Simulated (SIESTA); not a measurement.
**NiO: 7 runs along one coordinate**

System: NiO (Fm-3m, 2 atoms in the cell).
Method: Kohn-Sham DFT of a periodic cell, PBE, PseudoDojo 0.4 standard, converted to PSML, spin-polarised (SIESTA 5.4.2).

The 7 runs differ only in the geometry, by an even scaling of the cell at fixed fractional positions. The structure derives from an entry of the Crystallography Open Database.

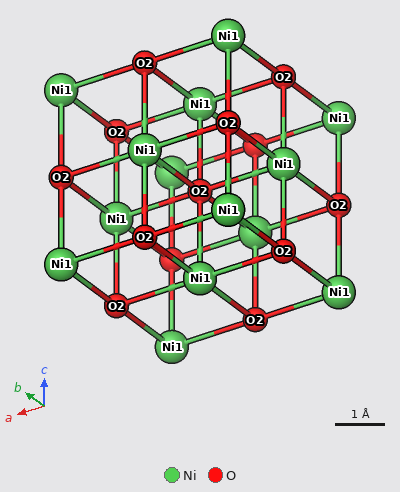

Figure 1. The structure of run 4 (ball-and-stick view of the cell 4 times as large as that of the calculation, set on its symmetry axes, seen at an oblique angle; atoms are numbered from 1 in the order of the input).

## Input of run 4
```
SystemName                      NiO
SystemLabel                     NiO
NumberOfSpecies                 2
NumberOfAtoms                   2
%block ChemicalSpeciesLabel
  1  28 Ni
  2   8 O
%endblock ChemicalSpeciesLabel

LatticeConstant                 1.0 Ang
%block LatticeVectors
     0.0000000000     2.0859016414     2.0859016414
     2.0859016414     0.0000000000     2.0859016414
     2.0859016414     2.0859016414     0.0000000000
%endblock LatticeVectors
AtomicCoordinatesFormat         Fractional
%block AtomicCoordinatesAndAtomicSpecies
     0.0000000000     0.0000000000     0.0000000000  1  Ni
     0.5000000000     0.5000000000     0.5000000000  2  O
%endblock AtomicCoordinatesAndAtomicSpecies

%block kgrid.MonkhorstPack
    8   0   0  0.0
    0   8   0  0.0
    0   0   8  0.0
%endblock kgrid.MonkhorstPack
XC.Functional                   GGA
XC.Authors                      PBE
PAO.BasisSize                   SZ
PAO.EnergyShift                 0.002 Ry
Mesh.Cutoff                     800 Ry
Spin                            polarized
%block DM.InitSpin
    1   1.000
    2   0.000
%endblock DM.InitSpin
OccupationFunction              FD
ElectronicTemperature           0.05 eV
MaxSCFIterations                200
SCF.MustConverge                false
SCF.Mixer.Method                Pulay
SCF.Mixer.Weight                0.1
SCF.Mixer.History               10
SCF.DM.Tolerance                5.0e-05
SCF.H.Tolerance                 1.0e-03 eV
WriteForces                     true
Charge.Mulliken                 end
```

Command:
```bash
siesta NiO.fdf > NiO.out 2>&1
```

Lattice vectors (Å) and fractional positions of run 4:
```
   0.000000    2.085902    2.085902
   2.085902    0.000000    2.085902
   2.085902    2.085902    0.000000
Ni  0.000000  0.000000  0.000000
O   0.500000  0.500000  0.500000
```

Run 3 differs from it as follows:
```diff
-     0.0000000000     2.0859016414     2.0859016414
-     2.0859016414     0.0000000000     2.0859016414
-     2.0859016414     2.0859016414     0.0000000000
+     0.0000000000     2.0719018797     2.0719018797
+     2.0719018797     0.0000000000     2.0719018797
+     2.0719018797     2.0719018797     0.0000000000
```

## Results, with one run withheld

| run | volume per atom (Å³) | free energy per atom, from the lowest run given (meV) | pressure (GPa) |
| --- | --- | --- | --- |
| 1 | 8.531 | 76.98 | 27.46 |
| 2 | 8.713 | 49.43 | 21.43 |
| 3 | 8.894 | ? | ? |
| 4 | 9.076 | 13.26 | 10.19 |
| 5 | 9.257 | 4.50 | 5.62 |
| 6 | 9.439 | 0.15 | 2.07 |
| 7 | 9.620 | 0.00 | −1.89 |

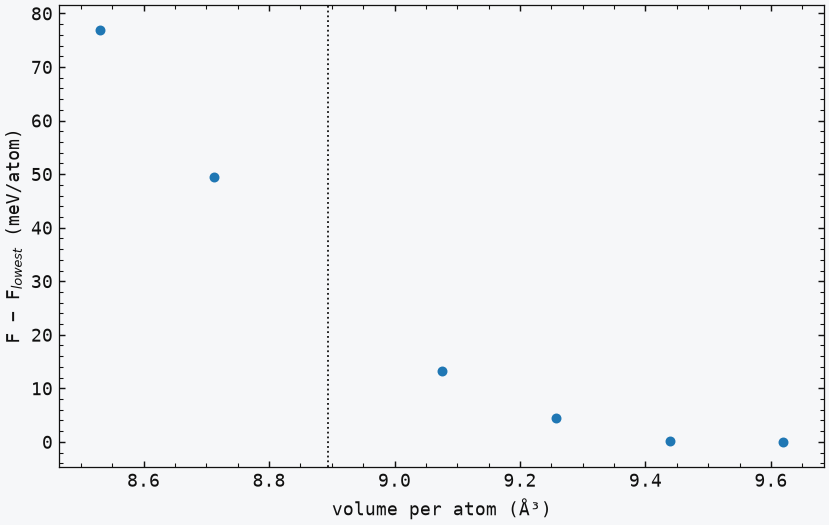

Figure 2. Free energy per atom of the runs given; the dotted line marks run 3.

Estimate the energy of run 3 from the others.

A cubic polynomial in V^(−2/3) (the Birch–Murnaghan form), fitted to the 6 runs given, misses them by at most 0.32 meV per atom. With x = V^(−2/3) − 0.22955 Å⁻², it reads F = 12.524 + 3730.8 x + 2.7098e+05 x² + 4.5773e+05 x³ (meV per atom). At run 3 it gives 28.38 meV per atom, and the run itself gives 28.13. The slope of the fit gives a pressure −dF/dV of 15.64 GPa there, and the run prints 16.09 GPa. The two needn't agree exactly: the fit is approximate, and the printed stress carries an error of its own. The fit has its minimum at 9.525 Å³ per atom, where V d²F/dV² gives 194 GPa: the bulk modulus at this level, since symmetry fixes the shape and the positions.

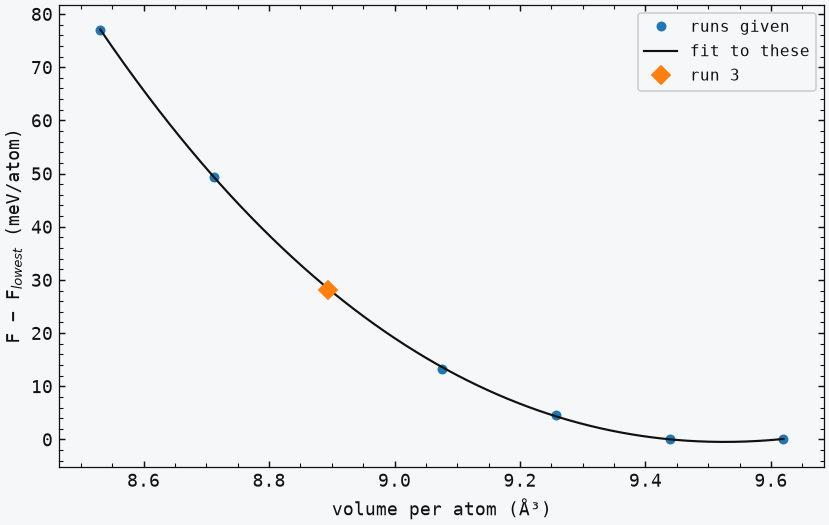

Figure 3. The fit and the withheld run.

## Some lines of the output (run 3)
```
[...]
outcell: Cell volume (Ang**3)        :     17.7884
stepf: Fermi-Dirac step function
siesta: Etot    =     -5007.405327
siesta: FreeEng =     -5007.432817
        iscf     Eharris(eV)        E_KS(eV)     FreeEng(eV)     dDmax    Ef(eV) dHmax(eV)
siesta: E_KS(eV) =            -5010.4125
siesta: E_KS - E_eggbox =     -5010.4125
siesta: Etot    =     -5010.412531
siesta: FreeEng =     -5010.424095
siesta:         Fermi =      -1.713359
siesta: Cell volume =         17.788427 Ang**3
    Orbital volume contribution        =           0.595467 eV
```

Notes: Points of doubt noted for this run: basis without polarisation orbitals; mulliken charges mean little with such far-reaching orbitals. With a small basis of atomic orbitals these values can differ much from converged plane-wave results.

Time and hardware: 7 timed runs behind this (PBE single point; inputs of 2 atoms) took 15 to 20 s of wall time each (median 17 s), on one thread of Arm Neoverse V2. Launch command of the longest: `siesta < NiO.fdf > NiO.out 2>&1`. The hosts were shared with other jobs.
